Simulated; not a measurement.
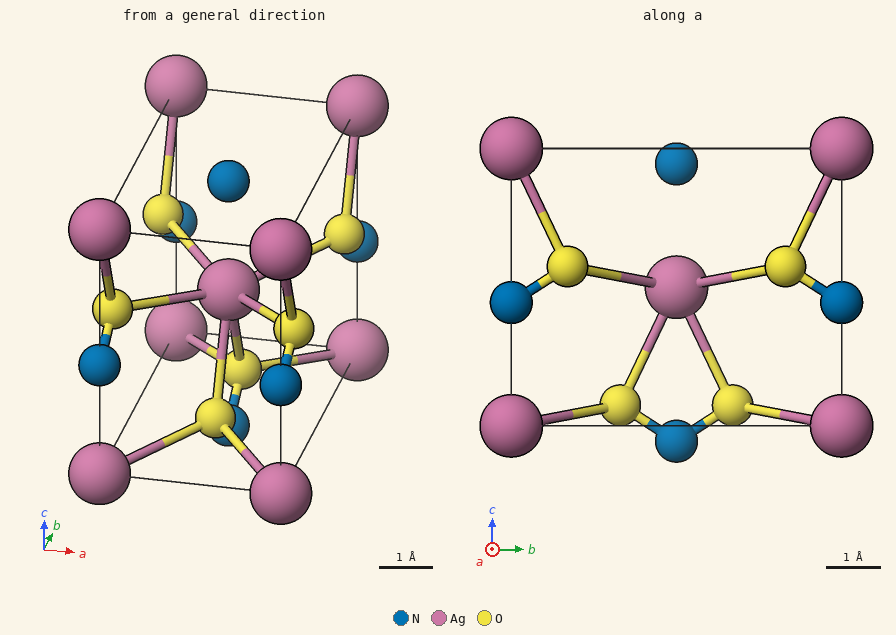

Shown here is a ball-and-stick view of the crystal, taken from a general direction and along the a axis. The conventional unit cell is drawn as a box.

Unit-cell dimensions: a = 3.528 Å, b = 6.172 Å, c = 5.181 Å, α = 90.00°, β = 90.00°, γ = 90.00°.

Bond cut-offs: Ag–O up to 2.74 Å, N–O up to 1.59 Å (cut-off distances).

Formula?

AgNO₂. The cell holds 2 Ag, 2 N, 4 O, counting shared atoms by their share.

What kind of lattice is this?

Body-centred orthorhombic.

Which space group does it belong to?

Imm2 (No. 44), with N on 2a, Ag on 2a and O on 4d.

Its origin is a structure as deposited in the Crystallography Open Database. Earlier steps of the study may have refined or changed the cell and positions. It was set up as input for a calculation with the program.

Run time: the run behind this (4 atoms in its input) lasted 0.15 s of wall time on 2 threads of AMD EPYC (Zen 3). The host was shared with other jobs. The program was a development build.
